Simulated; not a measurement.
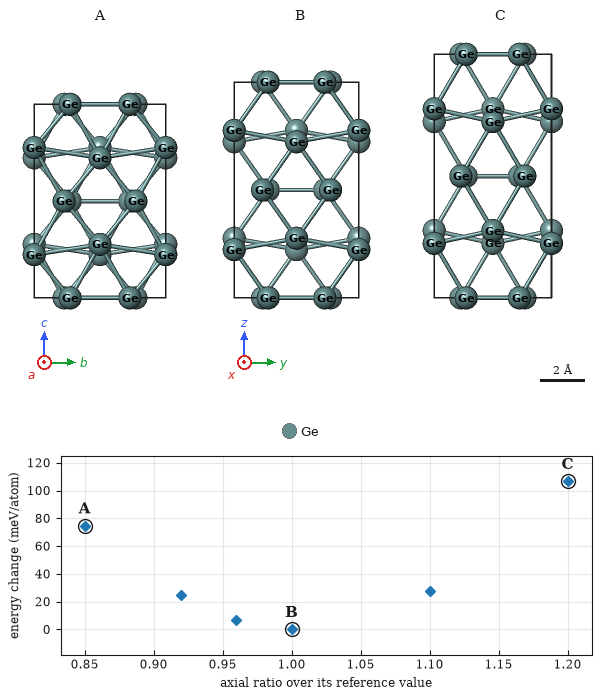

A scan of crystalline Ge (Fmmm): the ratio of the cell's length along z to its lengths across, counted as 1 for the reference, is changed at fixed volume (a c/a path), with the atoms kept at their fractional coordinates. x, y and z are the Cartesian axes of the input. The lettered frames are marked on the plot. Style: ball-and-stick. Shown: the conventional cell (4 times the calculation's cell), along the a axis. Lengths and directions refer to the drawn axes.

Computed with DFT PBEsol, scalar-relativistic, plane waves, PAW. (plane-wave cutoff 420 eV; k-point mesh 14 × 14 × 14; occupations gaussian; smearing width 0.15 eV; no spin polarisation). Energies (free energies at the smearing named) are counted from the relaxed crystal.

Describe the profile.

Answer. Of the computed points the lowest is at the relative ratio 1.00, 0.0 meV/atom. The distortion keeps the space group Fmmm. At the relative ratio 1.20 the cell of the drawing goes a 5.224 → 4.916 Å, b 5.702 → 5.366 Å, c 9.873 → 11.149 Å.

Cost: 6 of the runs behind this (PBEsol single point; inputs of 4 atoms) needed 52 to 90 s of wall time each (median 72 s), on one thread of Intel Xeon Platinum 8259CL (Skylake/Cascade Lake). The hosts were shared, and the program was a development build.
